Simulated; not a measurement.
# Al7N8 (cell with a defect): what the fields show

Input file:

```
crystal:
  lattice:
    - [0.0, 0.0, 5.0179604226]
    - [-3.1302455678, 5.4217443637, 0.0]
    - [-3.1302455678, -5.4217443637, 0.0]
  atoms:
    - { symbol: Al, position: [0.9992286462, 0.6666666667, 0.3333333333] }
    - { symbol: Al, position: [0.9992286462, 0.1666666667, 0.8333333333] }
    - { symbol: Al, position: [0.9992286462, 0.6666666667, 0.8333333333] }
    - { symbol: Al, position: [0.4992286462, 0.8333333333, 0.1666666667] }
    - { symbol: Al, position: [0.4992286462, 0.3333333333, 0.1666666667] }
    - { symbol: Al, position: [0.4992286462, 0.8333333333, 0.6666666667] }
    - { symbol: Al, position: [0.4992286462, 0.3333333333, 0.6666666667] }
    - { symbol: "N", position: [0.3791211225, 0.1573769523, 0.330983717], spin: 0.25 }
    - { symbol: "N", position: [0.3807713538, 0.6666666667, 0.3333333333] }
    - { symbol: "N", position: [0.3807713538, 0.1666666667, 0.8333333333] }
    - { symbol: "N", position: [0.3807713538, 0.6666666667, 0.8333333333] }
    - { symbol: "N", position: [0.89012536, 0.8395998803, 0.1728101938], spin: 0.25 }
    - { symbol: "N", position: [0.8730508956, 0.3326614261, 0.1706657371], spin: 0.25 }
    - { symbol: "N", position: [0.8807713538, 0.8333333333, 0.6666666667] }
    - { symbol: "N", position: [0.8830762122, 0.3205057516, 0.6561208349], spin: 0.25 }
  host:
    lattice:
      - [3.1302455678, 0.0, 0.0]
      - [-1.5651227839, 2.7108721818, 0.0]
      - [0.0, 0.0, 5.0179604226]
    atoms:
      - { symbol: Al, position: [0.3333333333, 0.6666666667, -0.0007713538] }
      - { symbol: Al, position: [0.6666666667, 0.3333333333, 0.4992286462] }
      - { symbol: "N", position: [0.3333333333, 0.6666666667, 0.3807713538] }
      - { symbol: "N", position: [0.6666666667, 0.3333333333, 0.8807713538] }
basis:
  ecutwfc: 420
  xc_grid: 2
kpoints:
  mp_grid: { grid: [2, 2, 2], shift: [0.0, 0.0, 0.0] }
hamiltonian:
  xc: pbe
scf:
  occupations: { method: gaussian, width: 0.01 }
output:
  forces: true
  stress: false
  eigenvalues: true
  populations: true
  charged_corrections:
    defect_position: [0.99922865, 0.16666667, 0.33333333]
    epsilon: [[8.2949, 0.0, 0.0], [0.0, 8.2949, 0.0], [0.0, 0.0, 9.8373]]
  write_density: true
  write_potential: true
  elf: true
  volumetric_format: npy
magnetization:
  spin_polarized: true
relax:
  adjacent_minimum: "off"
  f_tol: 0.025
  max_steps: 45
```

Command:

```sh
dft run input.yaml --threads 2 --pin off --max-ram 5120MiB --backend cpu --events-out ev --progress --plain --runs-dir out
```

The fields are those of the relaxed geometry.

The SCF solution may not be the lowest one; the program warned that a starting moment wasn't kept; spin-polarised.

Method: DFT PBE, scalar-relativistic, plane waves, PAW.

Core electrons are frozen (PAW), and the valence fields are smoothed inside the atomic spheres.

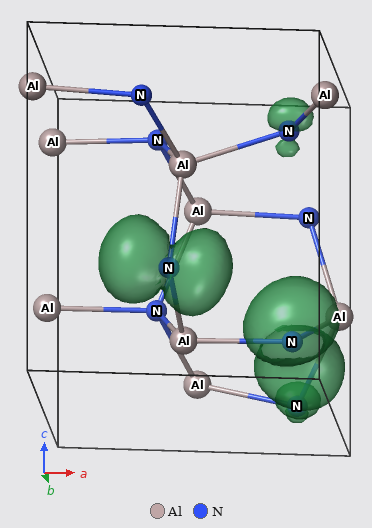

Figure 1. Isosurface of the spin density (up minus down) at +0.03 e/Å³ (green), seen at an oblique angle. Sticks mark near contacts.

Q: Where is the spin, and how is it ordered?

A: The largest spin moments sit on N: +0.4 μB in one cell of 15 atoms: with much of the spin spread outside that site. The cell of the calculation (15 atoms) carries 1.0 μB of net spin moment.

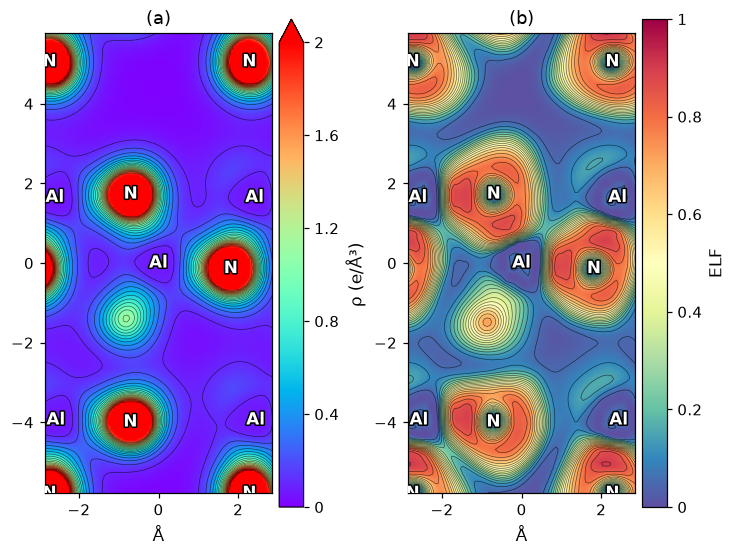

Figure 2. (a) valence charge density (pseudo); (b) electron localisation function on the (011) plane of the calculation cell.

Q: Describe what can be read from this map.

A: Atoms in the plane: Al and N. Atoms just off the plane (N, 0.8 Å away) can leave unmarked features too. Al–N (1.82 Å): ρ at the midpoint is about 0.77 e/Å³; the ELF peaks at about 0.90 between the atoms, as expected for a shared but strongly polarised pair. Al–N (1.87 Å): ρ at the midpoint is about 0.71 e/Å³; the ELF peaks at about 0.85 in the valence shell of N, 0.8 Å from its nucleus, and is about 0.85 at the midpoint. Al–N (1.90 Å): the density is about 0.67 e/Å³ at the midpoint; the ELF peaks at about 0.90 in the valence shell of N, 0.7 Å from its nucleus, and is about 0.90 at the midpoint. Between the atoms the lowest density in this plane is 0.007 e/Å³. The ELF also peaks beside N, away from the bonds: non-bonding electrons, paired or unpaired.

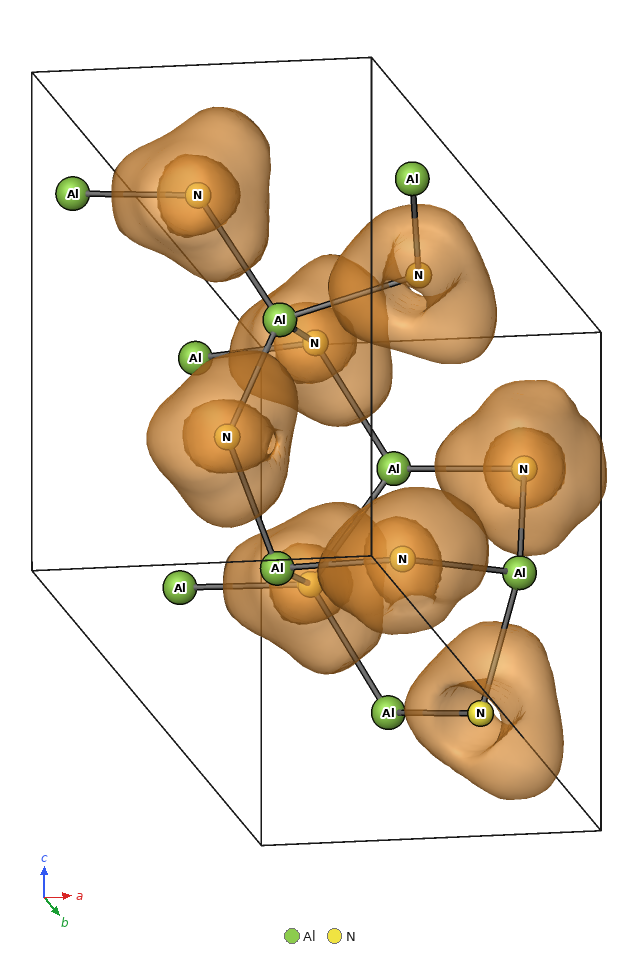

Figure 3. Isosurface of the ELF at 0.75 (orange), seen at an oblique angle. Only the valence region is drawn (cores and ρ < 0.01 e/Å³ removed). Sticks mark near contacts.

Q: What do the ELF domains correspond to?

A: At this value the surface marks out eight regions on N in which the atom's valence shell and bonds are merged, counted in one cell of 15 atoms. Any copies at cell faces, edges or corners count once.

The PBE relaxation behind this (15 atoms in its input) needed 3.3 min of wall time on 2 threads of Intel Xeon at 2.7 GHz, with a peak memory of 0.67 GiB. The machine was shared, so the time is rough. The program was a development build.
